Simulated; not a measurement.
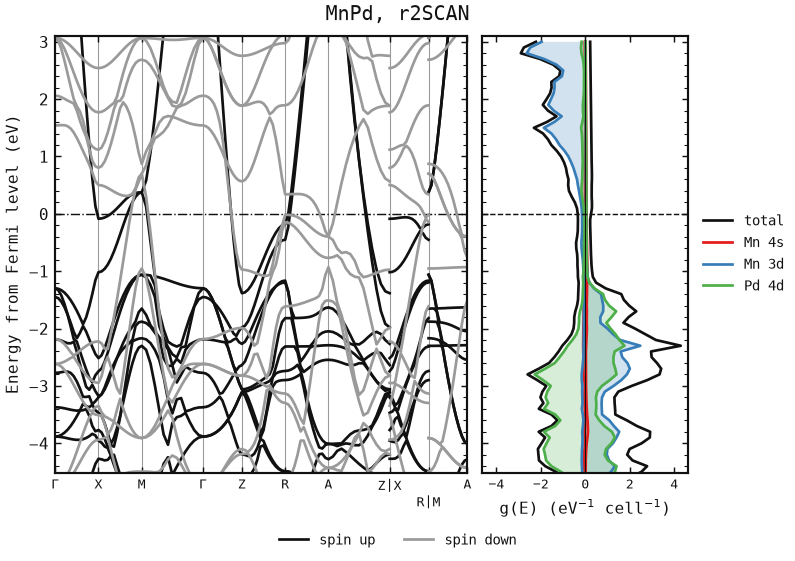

Band structure and density of states. Energies are counted from the Fermi level. The partial curves are projected on Löwdin-orthogonalised atomic shells. Spin-down states are drawn negative.

System: MnPd, space group P4/mmm (No. 123), 2 atoms in the cell.

Computed with an electronic-structure code: DFT r2SCAN, scalar-relativistic, plane waves, PAW, spin-polarised, 14×14×12 k mesh, 500 eV cutoff.

### Metal, semiconductor or insulator?

A metal: 2 spin-up and 3 spin-down bands cross the Fermi level along this path.

### Is the cell magnetic? Give the net moment.

The two spin channels differ: the cell has a net moment of 4.6 μB, with spin up in the majority.

### What is the density of states at the Fermi level?

The density of states at the Fermi level is about 0.63 per eV and cell (mean within 0.25 eV), or 0.31 per atom.

The run may have settled in a state above the lowest, so this need not be the ground state.

Run time: the r2SCAN single point behind this (2 atoms in its input) took 5.2 min of wall time on one thread of Intel Xeon at 2.5 GHz (Skylake/Cascade Lake), with a peak memory of 0.8 GiB. The host was shared, so the time is rough. The program was a development build.
